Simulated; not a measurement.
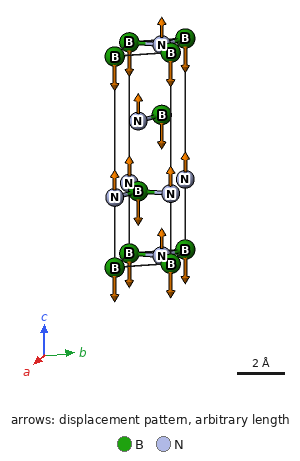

Lattice vibrations of crystalline BN relaxed at 2 GPa, space group R3m (No. 160), at the zone centre. The optical levels lie at 736, 1366 (×2) cm⁻¹. One mode is drawn. The orange arrows give the relative displacements of the atoms. Style: ball-and-stick. Shown: the conventional cell (3 times the calculation's cell), slightly off an axis. Lengths and directions refer to the drawn axes.

Level of theory: DFT PBE+D3(BJ), scalar-relativistic, plane waves, PAW. Set-up: plane-wave cutoff 420 eV; k-point mesh 12 × 12 × 12; occupations fixed; target pressure 2 GPa; no spin polarisation.

Frequencies are those without the non-analytic (LO–TO) term.

> Which of these frequencies is the drawn mode's?

The level at 736 cm⁻¹. This is the A₁ mode, the lowest optical level, infrared- and Raman-active by symmetry. The B sublattice moves against the N sublattice, along c; the B–N bond lengths don't change to first order, so for these it is a bending, tilting or sliding motion; the kinetic energy is shared as B 56 %, N 44 %. Its infrared intensity is 2.4 (D/Å)²/amu.

Time and hardware: the PBE+D3(BJ) phonon run behind this took 43 s (wall time) on one thread of Intel Xeon 6975P-C (Granite Rapids), with a peak memory of 0.7 GiB. Launch command: `dft run input.yaml --threads 1 --pin off --max-ram 3072MiB --backend cpu --events-out ev --progress --plain --runs-dir out`. The host was shared with other jobs. The program was a development build.
